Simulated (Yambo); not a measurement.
System: BaO₂, space group I4/mmm (No. 139), 3 atoms in the primitive cell; a = 3.802 Å, c = 6.779 Å (tetragonal axes). Starting point: PBEsol, PseudoDojo 0.4.1 SR PBEsol standard, no spin polarisation, no spin-orbit coupling, 4×4×4 k mesh, 1143 eV cutoff, fixed occupations (Yambo 5.3.0). Many-body step: G0W0 with frequency dependence of W plasmon pole, bands in the response 131, bands in the self-energy 131, cutoff of the response matrix 15 Ry and cutoff of exchange and Vxc 84 Ry.

In PBEsol the smallest gap over these k points is 2.04 eV, with direct gaps of 2.04 eV at Z and 4.43 eV at Γ.

What does G0W0 give?

Answer. Over the k points that were corrected, the smallest gap goes from 2.04 eV in PBEsol (direct at Z) to 3.90 eV in G0W0 (direct at Z), a change of +1.86 eV (+91 %). Counted from the valence top, the lowest empty level moves by +1.86 eV at Z and +2.00 eV at Γ: a spread of 0.14 eV on a mean of 1.93 eV, so one scissor shift describes this level well. Only two empty levels a point were corrected, so a higher one could drop under them. The top filled level also moves against the valence top, by −0.15 eV at Γ. The quasiparticle weight (renormalisation factor) lies between 0.78 and 0.86 for the top filled and first empty levels.

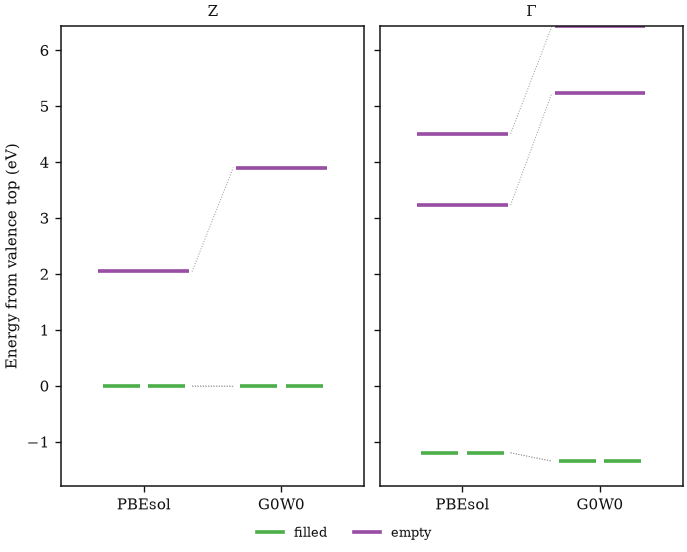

Levels at Z and Γ in PBEsol and in G0W0, each set counted from its own valence top. Only the states that were corrected are drawn, so degenerate partners can be missing. In reduced coordinates of the cell that was run, Z is (0.5, 0.5, −0.5).

```
k point  PBEsol direct gap (eV)  G0W0 direct gap (eV)
      Z                    2.04                  3.90
      Γ                    4.43                  6.58
```

The k mesh is coarse (spacing up to 0.58 Å⁻¹), so the values aren't converged. This release of the barium file is off. Spin-orbit coupling is left out, which matters for Ba. Bands, cutoffs and mesh are finite, so these values aren't at the basis limit.

Cost: the Yambo run behind this (3 atoms in its input) took 22 min on one thread of Intel Xeon Platinum 8259CL (Skylake/Cascade Lake). The host was shared with other jobs, which can slow a run. The ground-state run before it isn't counted.
